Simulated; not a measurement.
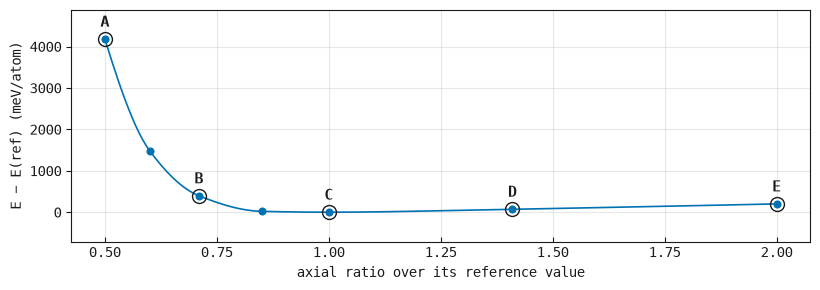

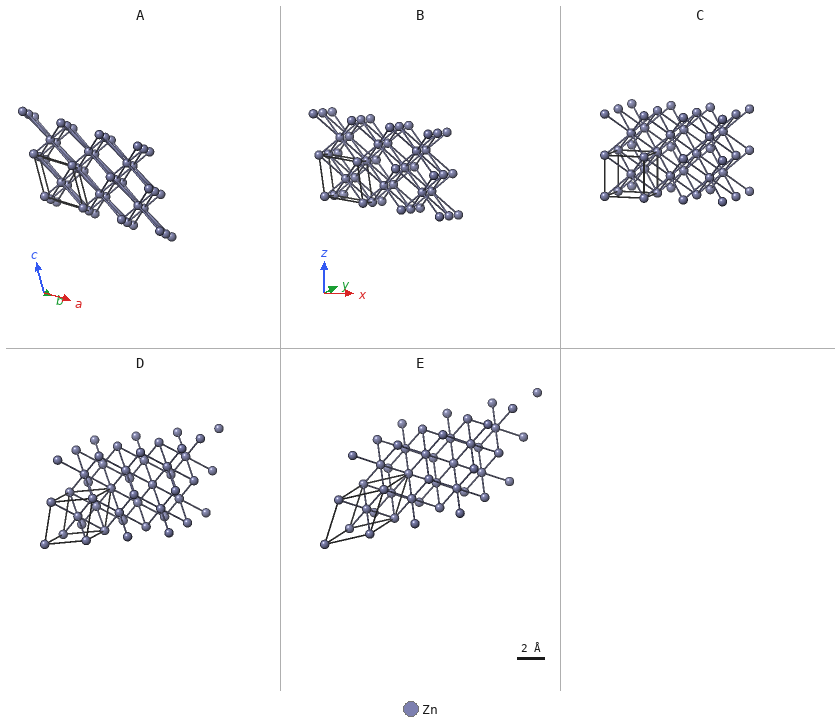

Energy scan for a crystal of Zn (Im-3m), in which the ratio of the cell's length along [111] to its lengths across, counted as 1 for the reference, is changed at fixed volume (a trigonal path), with the atoms kept at their fractional coordinates. x, y and z are the Cartesian axes of the input. The lettered frames are marked on the plot. The picture is a ball-and-stick view of the conventional cell (2 times the calculation's cell), repeated 3 × 2 × 2 with one cell outlined, seen slightly off an axis. Lengths and directions refer to the drawn axes.

All numbers below come from DFT PBEsol, scalar-relativistic, plane waves, PAW. Settings: plane-wave cutoff 420 eV; k-point mesh 24 × 24 × 24; occupations gaussian; smearing width 0.15 eV; no spin polarisation. Energies (free energies at the smearing named) are counted from the cell as listed in its source, which wasn't relaxed.

### Read off the main features of the energy profile.

The lowest computed point lies at the relative ratio 1.00 (0 meV/atom). The unrelaxed reference is under a pressure of −5.2 GPa. The distortion takes the space group from Im-3m to R-3m, except for Pm-3m at 2.00. At the relative ratio 2.00 the cell of the drawing goes a 3.138 → 3.522 Å, b 3.138 → 3.522 Å, c 3.138 → 3.522 Å, α 90.0° → 60.0°, β 90.0° → 60.0°, γ 90.0° → 60.0°.

Run times: 7 of the runs behind this (PBEsol single point) took 2.4 to 9.2 s of wall time each (median 8.1 s), on one thread (processor not recorded). The program was a development build.
